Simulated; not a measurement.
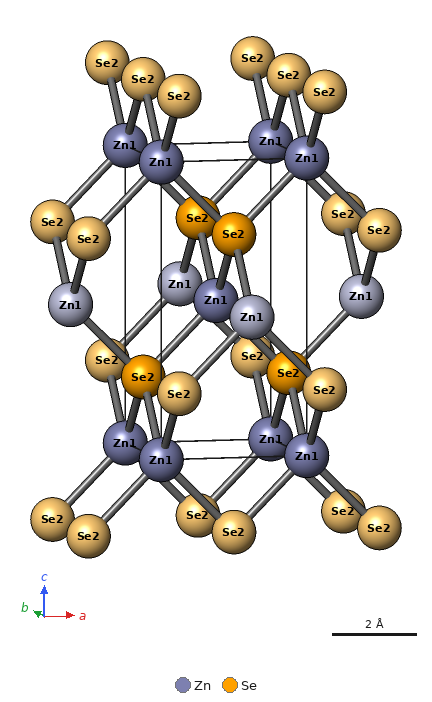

Figure 1. The structure (ball-and-stick view of the cell 2 times as large as that of the calculation, set on its symmetry axes, seen slightly off an axis; neighbours outside the cell are drawn fainter; atoms are numbered from 1 in the order of the input).

## Run report: ZnSe, single-point calculation

ZnSe (I-4m2, 2 atoms in the cell), computed with DFT LDA, scalar-relativistic, plane waves, PAW, no spin polarisation.

The structure derives from an entry of the Crystallography Open Database. It belongs to a series of runs on one base structure; here: ratio of the length along z to the lengths across it x 1.414, volume and fractional coordinates fixed. Figures and captions count atoms from 1; the log counts them from 0 in places.

Input
```yaml
crystal:
  lattice:
    - [0.0, 2.5247558828, 3.5700048183]
    - [2.5247558828, 0.0, 3.5700048183]
    - [2.5247558828, 2.5247558828, 0.0]
  atoms:
    - { symbol: Zn, position: [0.0, 0.0, 0.0] }
    - { symbol: Se, position: [0.75, 0.75, 0.75] }
basis:
  ecutwfc: 420
kpoints:
  mp_grid: { grid: [10, 10, 10] }
hamiltonian:
  xc: lda
scf:
  occupations: { method: gaussian, width: 0.05 }
output:
  forces: true
  stress: true
  eigenvalues: true
  write_density: true
  write_potential: true
  elf: true
  volumetric_format: npy
```

Run on 1 thread of Arm Neoverse V2, 112 GiB of memory available, shared host.

Launch command:
```bash
dft run input.yaml --threads 1 --pin off --max-ram 2560MiB --backend cpu --events-out ev --progress --plain --runs-dir out
```

The program's output
```
Engine: dft, aarch64-unknown-linux-gnu
Pseudopotentials: kind: paw
Pseudopotential: Zn, paw, valence charge 12, recommended cutoff 420 eV (normal), Zn.paw
Pseudopotential: Se, paw, valence charge 16, recommended cutoff 420 eV (normal), Se.paw
Functional definition: SPW92
  exchange = slater_x
  correlation = pw_c
Crystal: 2 atoms, lattice volume = 45.513 Å³
Basis set: ecut = 420 eV, 899 PW (Γ)
Bands: 18, of which v1, the nominal top of the filled ones, is band 14 counted from 1 (13 counted from 0)
Symmetry: 8 space group operations
Space group: I-4m2 (ITA 119), of the structure as read, at distance tolerance 3.6e-5 Å
k-points: 102 of 1000 (time reversal used)
Non-local potential: Zn, projectors of the file, l = 0: 2, l = 1: 2, l = 2: 3, l = 3: 1
Non-local potential: Se, projectors of the file, l = 0: 2, l = 1: 2, l = 2: 3, l = 3: 1
PAW form: soft (Blöchl's): semilocal exchange-correlation on the pseudo side does not see the compensation charge
PAW frozen core: Zn, regenerated for the run's functional, and the local potential with it (the file was generated under x = pbe(κ = 0.804, μ = 0.2195149727645171), c = pbe(β = 0.06672455060314922))
PAW frozen core: Se, regenerated for the run's functional, and the local potential with it (the file was generated under x = pbe(κ = 0.804, μ = 0.2195149727645171), c = pbe(β = 0.06672455060314922))
PAW one-centre angular grid: Zn, 590 points (default); XC on 64 Gauss nodes
PAW one-centre angular grid: Se, 590 points (default); XC on 64 Gauss nodes
Initial density: superposition of atomic densities (neutral atoms: chi_scale 0, normalization atom), corrected by the library's trained network
Initial wavefunctions: pseudopotential atomic-orbital guess
Functional: x = slater, c = lda
SCF iter   1: F=—  HF=-8630.194127 eV  |F-HF|=—  |Δ(HF+E_count)|=         —  Δρ=4.86e-3  dr2=4.70e-3  ethr=1.77e-3  ⟨swp⟩=5.9  Hψ=9232  notcnv=0
preconditioner: auto → none  [insulator: Δε(μ)=0.400 eV  Ē_g=11.585 eV  σ=0.050 eV  W_gap=0.90  n_scr=14 (ndim 8)  ℏωp=23.4 eV  f_vac=0.068  D(μ)=0.11/eV (n_scr^D=0)  ε∞_Penn≈5.1]
SCF iter   2: F=—  HF=-8630.192908 eV  |F-HF|=—  |Δ(HF+E_count)|=   1.22e-3  Δρ=1.89e-3  dr2=8.71e-4  ethr=1.68e-5  ⟨swp⟩=2.0  Hψ=3307  notcnv=0
SCF iter   3: F=—  HF=-8630.192809 eV  |F-HF|=—  |Δ(HF+E_count)|=   9.89e-5  Δρ=1.42e-3  dr2=4.41e-4  ethr=3.11e-6  ⟨swp⟩=2.0  Hψ=2653  notcnv=0
SCF iter   4: F=—  HF=-8630.192667 eV  |F-HF|=—  |Δ(HF+E_count)|=   1.42e-4  Δρ=1.24e-4  dr2=6.40e-6  ethr=1.58e-6  ⟨swp⟩=2.0  Hψ=2631  notcnv=0
SCF iter   5: F=—  HF=-8630.192665 eV  |F-HF|=—  |Δ(HF+E_count)|=   1.79e-6  Δρ=2.57e-5  dr2=3.18e-7  ethr=2.29e-8  ⟨swp⟩=2.0  Hψ=2629  notcnv=0
SCF iter   6: F=-8630.192665 eV  HF=-8630.192665 eV  |F-HF|=1.73e-8  |Δ(HF+E_count)|=   8.13e-8  Δρ=5.09e-6  dr2=8.03e-9  ethr=3.57e-10  ⟨swp⟩=9.1  Hψ=12735  notcnv=0
SCF 1 converged in 6 iterations: F = -8630.192665 eV  dr2 = 8.03e-9
  Residual-converged pass: ⟨swp⟩=1.0  Hψ=2245  notcnv=0  max |occ|·‖R‖ = 7.1e-9 eV (tolerance 1.0e-8 eV)  dr2=8.03e-9  dr2_onsite=1.64e-8  max |Δocc| = 6.0e-12
  greatest PAW one-centre occupation: 1.000 electrons in one spin orbital (limit 2), on the Se atom at site 1 (counted from 0), in its partial waves of l = 2
SCF converged after 6 iterations
Free energy (F): -8630.192665 eV
Harris-Foulkes:  -8630.192665 eV  (|F-HF|=1.73e-8)
Internal energy: -8630.192531 eV  (E = F + TS)
E sigma→0 (E₀):  -8630.192598 eV
Entropy (-TS):   -0.000134 eV (-0.067 meV/atom)
Fermi energy:    7.238099 eV
--- Per-component energies (eV) ---
  E_band       = -390.751594
  E_kinetic    = 250.061270
  E_local      = -4320.412892  (includes V_loc(G=0)·N_el)
  E_nonlocal   = 28.329344
  E_hartree    = 1994.196049
  E_xc         = -238.168676
  E_vxc        = -150.836002  (∫ρ·V_xc dr)
  E_paw        = -3584.192870  (= ΣΔE_a)
  E_vpaw       = -186.290289  (= ΣTr[D̂ρ^β])
  E_aug_tail   = -0.000981  (compensation charges beyond the density's cutoff)
  E_ewald      = -2763.778280
  E_core_change = 3.774504  (= ΣΔE_core)
  E_smearing   = -0.000134  (= −TS)
  E_closure    = 0.000000  (closes the sum)
  Σ components = -8630.192665   (vs F -8630.192665, Δ=0.00e0)
--- Forces (eV/Å), atoms counted from 1 ---
  atom   1  Zn     0.00000000     0.00000000     0.00000000
  atom   2  Se    -0.00000000     0.00000000    -0.00000000
  max |Σ_I F_I| component: 9.76e-17 eV/Å
--- Stress (GPa, compression-positive) ---
        2.715060      -0.000000       0.000000
       -0.000000       2.715060      -0.000000
        0.000000      -0.000000     -18.917752
  P = ⅓ Tr σ = -4.4959 GPa (-44.959 kbar)
--- Band table (eV; the first three rows and the last of 102) ---
  k-point 0: bands = ["-40.4355", "-40.4143", "-40.4143", "-40.3434", "-40.3402", "-6.6558", "-0.2979", "-0.1051", "-0.1051", "0.0365", "0.1021", "4.9577", "6.5926", "7.1425", "7.1425", "12.8386", "12.8386", "13.0094"]
  k-point 1: bands = ["-40.4355", "-40.4143", "-40.4143", "-40.3433", "-40.3402", "-6.5831", "-0.2894", "-0.1134", "-0.0971", "0.0460", "0.0968", "4.5961", "6.0637", "7.1202", "7.7154", "12.0135", "13.0208", "13.4341"]
  k-point 2: bands = ["-40.4354", "-40.4144", "-40.4143", "-40.3430", "-40.3403", "-6.3824", "-0.2698", "-0.1251", "-0.0767", "0.0759", "0.0835", "3.7367", "5.4229", "7.0705", "8.2802", "11.3154", "13.5016", "13.7303"]
  k-point 101: bands = ["-40.4355", "-40.4142", "-40.4142", "-40.3434", "-40.3402", "-5.9854", "-0.1246", "-0.0105", "0.0356", "0.0356", "0.1094", "0.5303", "5.8905", "5.8905", "10.7994", "11.8554", "14.5309", "17.2680"]
```

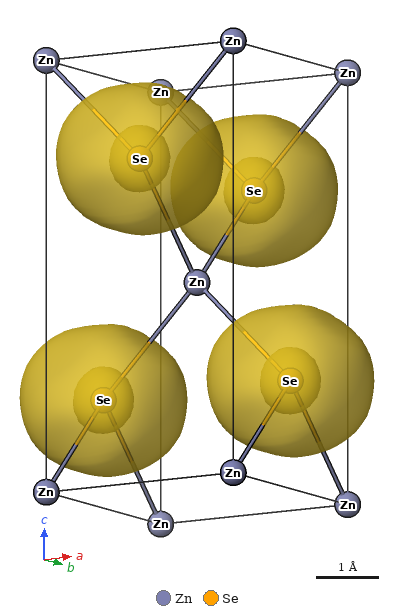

Figure 2. Isosurface of the electron localisation function at 0.6 (yellow), seen at an oblique angle. Only the valence region is drawn (cores and ρ < 0.01 e/Å³ removed). Sticks mark near contacts. The outline is the cell set on symmetry axes. Values along some short contacts: Zn–Se (2.52 Å): the ELF is about 0.55 at the midpoint (no shared pair; the contact is polar). The plotted fields are those of the smooth pseudo-waves, so they aren't physical inside the PAW spheres.

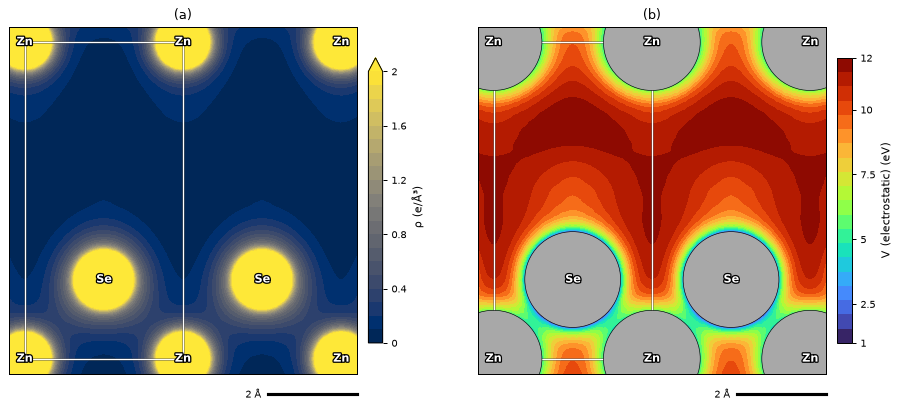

Figure 3. (a) valence electron density; (b) electrostatic potential (local pseudopotential plus Hartree) felt by an electron on the (100) plane of the conventional cell. Grey discs, where drawn, cover atomic cores. Atoms in the plane: Zn and Se. Zn–Se (2.52 Å): ρ is about 0.4 e/Å³ halfway. Away from the nuclei the density in this plane falls to 0.02 e/Å³ at its lowest. Outside the cores the potential energy rises away from the atoms and is highest about 2.5 Å from the nearest atoms; outside the discs it spans about 10 eV, and its zero is arbitrary.

Results in brief

| quantity | value |
| --- | --- |
| outcome | converged |
| space group (tolerance 0.01 Å) | I-4m2 (119) |
| electrons treated | 28 |
| free energy | −8630.1927 eV |
| Fermi energy | 7.238 eV |
| gap on the k-point mesh | none (metallic) |
| pressure | −4.50 GPa |
| largest force (length of the vector) | under 0.001 eV/Å |
| wall time | 8.8 s |
| peak memory | 0.38 GiB |
